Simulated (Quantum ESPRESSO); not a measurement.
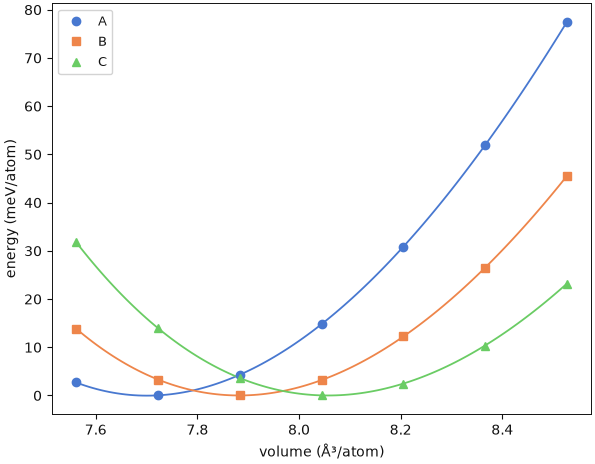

Plotted: energy against volume, with one curve for each functional, for SiO₂ (space group P4_2/mnm). The labels are replaced by letters. In alphabetical order the cases are: LDA; PBE; PBEsol.

Method: plane-wave DFT, no spin polarisation; energies at scaled volumes of the given cell, shape and fractions fixed, counted from the fit's minimum, third-order Birch-Murnaghan fit (Quantum ESPRESSO 7.5). All runs: no spin polarisation.

| setting | value |
| --- | --- |
| k mesh | 6×6×10 |
| occupations | Fermi–Dirac |
| smearing width | 0.05 eV |

**Which letter stands for which functional?**

A: LDA; B: PBEsol; C: PBE.

Note: the atomic fractions, and in a volume scan the shape, are frozen while scaling, which makes layered, chain and framework solids too stiff.

Time and hardware: 24 timed runs behind this (inputs of 6 atoms) needed 19 s to 9 min of wall time each (median 23 s), on 2 MPI ranks of AMD EPYC 7571 or Arm Neoverse V2. The hosts were shared with other jobs, which can slow a run.
